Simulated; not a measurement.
**Run report: ZrSi, single-point calculation (part 2 of 2)**

ZrSi (slab, 32 atoms in the cell); DFT PBE+D3(BJ), scalar-relativistic, plane waves, PAW, no spin polarisation; cutoff 420 eV, 3×3×1 k-mesh, Gaussian smearing of 0.1 eV. The structure derives from an entry of the Crystallography Open Database. It belongs to a series of runs on one base structure; here: the slab at its places in the relaxed adsorbed structure.

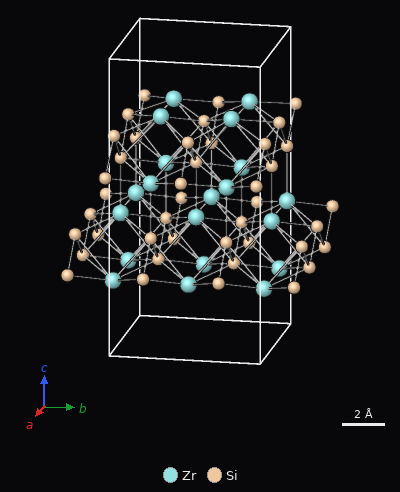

The structure (ball-and-stick view of the cell of the calculation, with the vacuum cut short, seen slightly off an axis; bonded neighbours outside the cell are drawn too). An atom can appear more than once, as a periodic image.

What the program printed, continued
```
--- Forces (eV/Å), atoms counted from 1 ---
  atom   1  Zr     0.01147358    -0.00392284     0.80134062
  atom   2  Zr    -0.00136457     0.00367017     0.74592749
  atom   3  Zr    -0.00815311    -0.00043093     0.79510968
  atom   4  Zr    -0.00353983    -0.00125687     0.74976972
  atom   5  Si     0.00089497     0.00371433    -0.49506057
  atom   6  Si    -0.00260595    -0.00217587    -0.50211737
  atom   7  Si    -0.00078596    -0.00773654    -0.50497751
  atom   8  Si     0.00067726     0.00974096    -0.50954477
  atom   9  Si     0.00496521    -0.00896836    -0.05765620
  atom  10  Si     0.00176167     0.01258303    -0.00359292
  atom  11  Si    -0.00237518    -0.00633818    -0.01517764
  atom  12  Si    -0.00126104     0.01056209    -0.04378212
  atom  13  Zr     0.00272480     0.01821145    -0.44327964
  atom  14  Zr    -0.00510494    -0.01471361    -0.17729650
  atom  15  Zr    -0.00401078     0.01863164    -0.28950194
  atom  16  Zr    -0.00410572    -0.01164408    -0.22486611
  atom  17  Zr    -0.09062618    -0.05703036     0.35213922
  atom  18  Zr    -0.02939678     0.04575707     0.06476315
  atom  19  Zr     0.03246300    -0.04756561     0.15693499
  atom  20  Zr     0.00507792     0.02470928     0.00637189
  atom  21  Si    -0.01396036     0.06849325     0.02747118
  atom  22  Si    -0.00981096    -0.06538853     0.04687630
  atom  23  Si     0.02496866     0.05791330     0.02929223
  atom  24  Si    -0.00245041    -0.02705335     0.28463907
  atom  25  Si    -0.04695574    -0.11918689     0.06879632
  atom  26  Si     0.33959104     0.17820092     0.28793265
  atom  27  Si     0.03225380    -0.41421626     0.29468803
  atom  28  Si    -0.30865556     0.37600490     0.33075871
  atom  29  Zr     0.00551512     0.05264441    -0.47736853
  atom  30  Zr     0.18209795    -0.06297989     0.13583810
  atom  31  Zr     0.00394974     0.50871693    -0.96777830
  atom  32  Zr    -0.11323920    -0.53895197    -0.46653420
  max |Σ_I F_I| component: 1.15e-4 eV/Å
--- Band table (eV; the first three rows and the last of 5) ---
  k-point 0: bands = ["-46.2189", "-46.1372", "-46.1300", "-46.1287", "-46.1219", "-46.0893", "-45.9894", "-45.8442", "-45.5738", "-45.5489", "-45.5400", "-45.5392", "-45.5343", "-45.5215", "-45.5120", "-45.4897", "-24.4365", "-24.3549", "-24.3366", "-24.3351", "-24.3182", "-24.3181", "-24.2843", "-24.2771", "-24.2663", "-24.2499", "-24.2404", "-24.2130", "-24.2038", "-24.1869", "-24.1254", "-24.1100", "-24.0977", "-24.0853", "-24.0848", "-24.0696", "-24.0619", "-24.0425", "-23.9370", "-23.9045", "-23.8448", "-23.8382", "-23.8348", "-23.8333", "-23.8163", "-23.8125", "-23.7413", "-23.6736", "-23.6712", "-23.6227", "-23.6219", "-23.6062", "-23.6052", "-23.5845", "-23.5740", "-23.5724", "-23.5689", "-23.5523", "-23.5443", "-23.5343", "-23.5332", "-23.5246", "-23.5137", "-23.5072", "-8.2103", "-7.9022", "-7.0984", "-6.9851", "-5.6897", "-5.6841", "-5.5315", "-5.5235", "-5.5058", "-5.4069", "-5.4063", "-5.3115", "-4.3258", "-3.9634", "-2.6979", "-2.6521", "-1.8950", "-1.8137", "-1.3223", "-1.3181", "-0.9632", "-0.9530", "-0.7881", "-0.7874", "-0.6406", "-0.5712", "-0.4491", "-0.4393", "-0.4365", "-0.4155", "-0.2522", "-0.2473", "-0.1592", "-0.0525", "-0.0202", "0.0141", "0.3003", "0.5148", "0.5631", "0.6090", "0.6229", "0.6299", "0.7242", "0.7366", "0.8798", "0.9678", "0.9785", "0.9968", "1.1096", "1.2898", "1.3337", "1.6111", "1.6232", "1.7631", "1.7653", "1.7733", "1.9472", "1.9976", "2.7483", "2.7793", "2.9200", "3.1528", "3.3199", "3.3377", "3.4081", "3.4599", "3.5194", "3.5386", "3.6255", "3.6376", "3.7218", "3.8505", "3.8724", "3.9861", "3.9939", "4.0780", "4.1909", "4.1959", "4.4886", "4.5024", "4.5597", "4.7178", "4.8764", "4.9238", "5.0523", "5.0638", "5.0817", "5.1228", "5.1313", "5.1917", "5.2290", "5.2407", "5.2716", "5.4135", "5.4281", "5.5735"]
  k-point 1: bands = ["-46.2188", "-46.1353", "-46.1313", "-46.1276", "-46.1237", "-46.0893", "-45.9893", "-45.8443", "-45.5702", "-45.5491", "-45.5482", "-45.5381", "-45.5301", "-45.5219", "-45.5120", "-45.4896", "-24.4361", "-24.3503", "-24.3407", "-24.3317", "-24.3227", "-24.3187", "-24.2830", "-24.2704", "-24.2567", "-24.2432", "-24.2036", "-24.2013", "-24.1882", "-24.1774", "-24.1240", "-24.1216", "-24.1137", "-24.1057", "-24.0885", "-24.0856", "-24.0669", "-24.0417", "-23.9381", "-23.9326", "-23.8251", "-23.8185", "-23.8159", "-23.8034", "-23.7987", "-23.7899", "-23.7459", "-23.7298", "-23.6630", "-23.6550", "-23.6520", "-23.6274", "-23.6226", "-23.6164", "-23.5704", "-23.5583", "-23.5565", "-23.5447", "-23.5408", "-23.5311", "-23.5289", "-23.5236", "-23.5122", "-23.5070", "-7.9685", "-7.7122", "-7.4110", "-7.2457", "-5.6489", "-5.6421", "-5.5637", "-5.5281", "-5.4619", "-5.4348", "-5.3565", "-5.2897", "-3.9955", "-3.6555", "-3.1551", "-2.8584", "-2.0240", "-1.6658", "-1.2762", "-1.2756", "-1.1445", "-1.1374", "-1.0297", "-0.6725", "-0.6670", "-0.5245", "-0.4788", "-0.4629", "-0.3315", "-0.1787", "-0.0836", "-0.0723", "0.0708", "0.0921", "0.2073", "0.2617", "0.2896", "0.3255", "0.3536", "0.3825", "0.5113", "0.5506", "0.5819", "0.6423", "0.7619", "0.8597", "0.8791", "1.0997", "1.4510", "1.4574", "1.6351", "1.6395", "1.9235", "2.2255", "2.2523", "2.2770", "2.3310", "2.5430", "2.6236", "2.8360", "2.8718", "2.9142", "2.9465", "2.9830", "3.1081", "3.1424", "3.1830", "3.2085", "3.2179", "3.2689", "3.3043", "3.3371", "3.3814", "3.5103", "3.5825", "3.6432", "3.6699", "3.8578", "3.9270", "4.0982", "4.3130", "4.3177", "4.4669", "4.6630", "4.6903", "4.6991", "4.7696", "4.9506", "5.0265", "5.0352", "5.0997", "5.2468", "5.3074", "5.3619", "5.3835", "5.4458"]
  k-point 2: bands = ["-46.2188", "-46.1353", "-46.1315", "-46.1273", "-46.1237", "-46.0892", "-45.9895", "-45.8442", "-45.5691", "-45.5567", "-45.5392", "-45.5371", "-45.5337", "-45.5220", "-45.5118", "-45.4896", "-24.4361", "-24.3500", "-24.3409", "-24.3307", "-24.3220", "-24.3175", "-24.2680", "-24.2654", "-24.2396", "-24.2335", "-24.2198", "-24.2157", "-24.2022", "-24.1699", "-24.1640", "-24.1460", "-24.0983", "-24.0812", "-24.0810", "-24.0734", "-24.0629", "-24.0606", "-23.9596", "-23.9047", "-23.8351", "-23.8261", "-23.8254", "-23.8233", "-23.7949", "-23.7864", "-23.7489", "-23.7206", "-23.6613", "-23.6445", "-23.6410", "-23.6240", "-23.6091", "-23.6030", "-23.5676", "-23.5646", "-23.5529", "-23.5452", "-23.5426", "-23.5363", "-23.5288", "-23.5220", "-23.5181", "-23.5134", "-7.8999", "-7.6139", "-7.0256", "-6.9147", "-6.8517", "-6.7222", "-6.3675", "-6.2566", "-4.2870", "-4.2492", "-4.1705", "-4.0335", "-3.9718", "-3.7768", "-3.0136", "-2.9531", "-2.4826", "-2.0571", "-2.0076", "-1.8576", "-1.4722", "-1.3776", "-1.3254", "-1.2099", "-0.4907", "-0.4653", "-0.3717", "-0.2982", "-0.2836", "-0.2175", "-0.1886", "-0.1671", "-0.0224", "0.1612", "0.2081", "0.2351", "0.2501", "0.2727", "0.3297", "0.4268", "0.4834", "0.6281", "0.8472", "0.9082", "0.9450", "1.0248", "1.1231", "1.2877", "1.4851", "1.5471", "1.6390", "1.6412", "1.8196", "1.8762", "1.8971", "1.9180", "2.3459", "2.4973", "2.6060", "2.6563", "2.7864", "2.8342", "2.8925", "2.9989", "3.0222", "3.0935", "3.1371", "3.2104", "3.2555", "3.3414", "3.5551", "3.6980", "3.7675", "3.7888", "3.8892", "3.8940", "3.9664", "4.2035", "4.2312", "4.3120", "4.4339", "4.6334", "4.6639", "4.7213", "4.8273", "4.8639", "4.8762", "4.9370", "5.0677", "5.1602", "5.2357", "5.2890", "5.3273", "5.3712", "5.3850", "5.3979"]
  k-point 4: bands = ["-46.2187", "-46.1334", "-46.1301", "-46.1288", "-46.1256", "-46.0893", "-45.9894", "-45.8443", "-45.5660", "-45.5553", "-45.5459", "-45.5388", "-45.5307", "-45.5215", "-45.5118", "-45.4894", "-24.4357", "-24.3454", "-24.3368", "-24.3354", "-24.3269", "-24.3180", "-24.2668", "-24.2427", "-24.2337", "-24.2217", "-24.2017", "-24.1957", "-24.1834", "-24.1709", "-24.1597", "-24.1503", "-24.1193", "-24.1102", "-24.0862", "-24.0837", "-24.0675", "-24.0604", "-23.9600", "-23.9335", "-23.8058", "-23.8027", "-23.7968", "-23.7889", "-23.7799", "-23.7770", "-23.7497", "-23.7161", "-23.7070", "-23.6948", "-23.6732", "-23.6577", "-23.6113", "-23.5902", "-23.5823", "-23.5734", "-23.5606", "-23.5508", "-23.5462", "-23.5302", "-23.5250", "-23.5146", "-23.5073", "-23.4995", "-7.6844", "-7.4433", "-7.1912", "-7.0403", "-6.8599", "-6.6578", "-6.5343", "-6.3564", "-4.2733", "-4.2031", "-4.1498", "-4.0245", "-3.7746", "-3.5687", "-3.2657", "-3.1333", "-2.1261", "-1.7707", "-1.5313", "-1.4589", "-1.3746", "-1.3377", "-1.1245", "-1.0859", "-0.8948", "-0.7766", "-0.7188", "-0.6836", "-0.6582", "-0.3207", "-0.2251", "-0.0795", "-0.0640", "-0.0508", "0.1375", "0.2495", "0.2827", "0.3332", "0.3489", "0.3847", "0.4871", "0.5014", "0.5533", "0.7443", "0.8322", "0.9382", "1.1284", "1.1896", "1.3778", "1.4325", "1.6074", "1.6975", "1.7187", "1.8507", "1.9768", "2.0068", "2.1216", "2.4508", "2.6303", "2.7297", "2.7768", "2.8314", "2.9254", "2.9973", "3.0673", "3.0759", "3.2008", "3.2792", "3.3590", "3.3843", "3.4186", "3.5129", "3.5681", "3.6201", "3.6825", "4.0219", "4.1216", "4.1536", "4.2569", "4.3350", "4.4671", "4.5904", "4.7588", "4.7772", "4.8047", "4.9680", "5.0765", "5.1206", "5.1565", "5.2118", "5.2880", "5.3080", "5.3328", "5.4213", "5.4656", "5.4981"]
```

Key numbers

| quantity | value |
| --- | --- |
| outcome | converged |
| electrons treated | 256 |
| free energy | −77142.3482 eV |
| work function, top face | 3.18 eV |
| work function, bottom face | 3.22 eV |
| Fermi energy | 3.044 eV |
| gap on the k-point mesh | none (metallic) |
| work function (upper face) | 3.18 eV |
| largest force (length of the vector) | 1.093 eV/Å |
| hardware | 4 threads of AMD EPYC (Zen 5), 32 GiB of memory available, shared host |
| wall time | 15 s (CPU time 58 s) |
| peak memory | 4.4 GiB |
